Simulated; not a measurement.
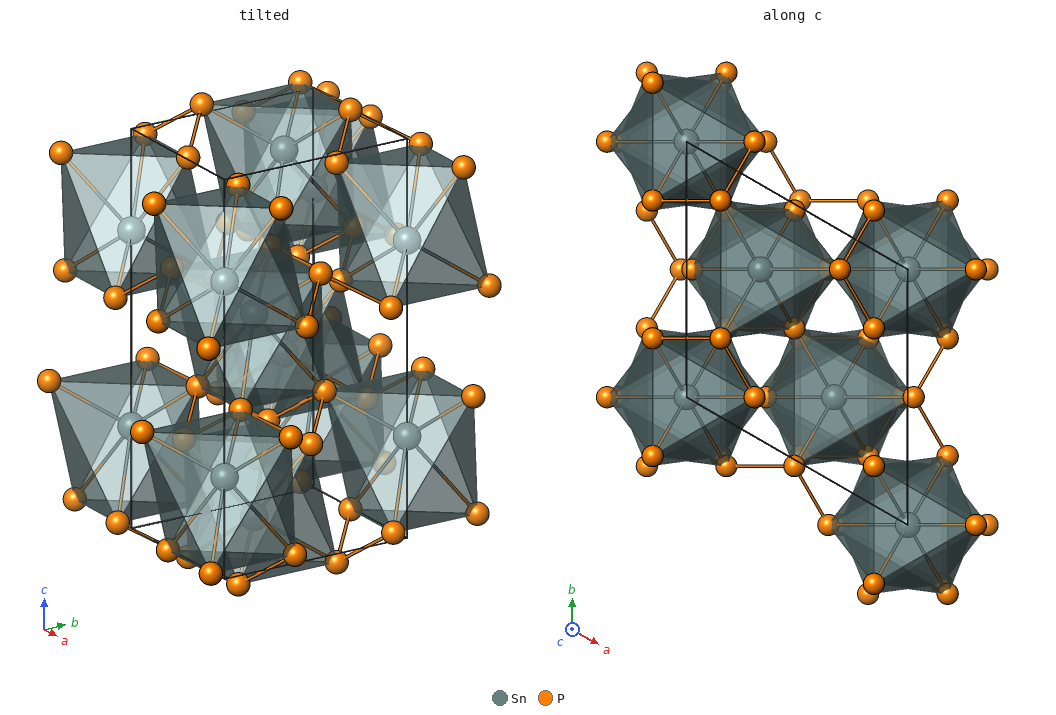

View slightly off an axis and along the c axis, drawn as a polyhedral model. The conventional unit cell is drawn as a box. Some neighbours outside the box are added.

SnP₃, space group R-3m (No. 166), a = 7.391 Å, b = 7.391 Å, c = 10.729 Å, α = 90.00°, β = 90.00°, γ = 120.00°. Source of the structure: a structure as deposited in the Crystallography Open Database. Earlier steps of the study, as a rule a relaxation of our own, may have changed the cell and positions, so they can lie some per cent off the listed ones. The program was used for an electronic-structure calculation on it.

This one geometry was computed with an electronic-structure code (DFT, plane waves, PAW) at three levels of theory: PBE with spin-orbit coupling, r2SCAN and PBE. It was relaxed beforehand with r2SCAN.

How does the band gap change with the level of theory?

All levels give a metal, though semilocal functionals underestimate gaps and can close a small one.

Collect the results in a table.

| level | cutoff (eV) | k-mesh of the run's cell | gap (eV) | pressure (GPa) |
| --- | --- | --- | --- | --- |
| PBE with spin-orbit coupling | 420 | 6×6×6 | metal | 1.4 |
| r2SCAN | 500 | 6×6×6 | metal | 0.1 |
| PBE | 420 | 6×6×6 | metal | 1.5 |

Gaps are taken on the k-mesh or band path of each run.

Run times: 3 timed runs behind this (inputs of 8 atoms) took 8.5 to 14 s of wall time each, on 2 threads of AMD EPYC 7R13 (Zen 3), plus one NVIDIA H100 GPU for one of the runs. Of these: PBE band structure, 8.5 s on 2 threads; r2SCAN single point, 12 s on 2 threads. The times give a sense of scale, and aren't a controlled comparison. The hosts were shared, so the times are rough. The program was a development build.
